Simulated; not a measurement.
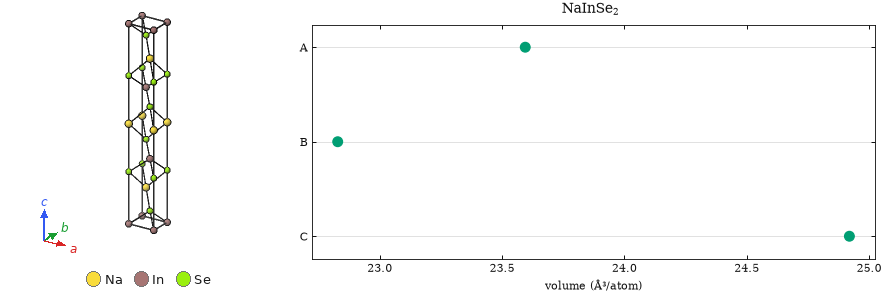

The plot gives the computed volume by functional for NaInSe₂, space group R-3m (No. 166). The labels are replaced by letters. In alphabetical order the cases are: LDA; PBE; PBE+D3(BJ). The conventional cell is drawn beside the plot.

Cell as given: a = 7.331 Å, b = 7.331 Å, c = 7.331 Å, α = 31.44°, β = 31.44°, γ = 31.44°; 4 atoms.

Calculation: volume and cell lengths of one structure relaxed by several density functionals; plane waves with PAW datasets, Γ-centred k mesh. All runs: no spin polarisation.

occupations Gaussian; smearing width 0.02 eV.

The space group named is that of the starting cell.

Which letter stands for which functional?

Answer. A: PBE+D3(BJ) (23.6 Å³/atom); B: LDA (22.8 Å³/atom); C: PBE (24.9 Å³/atom).

Note: odd k mesh can miss points on the zone edge.

Time and hardware: 3 of the runs behind this (inputs of 4 atoms) took 86 to 97 s of wall time each, on one thread (processor not recorded). The program was a development build.
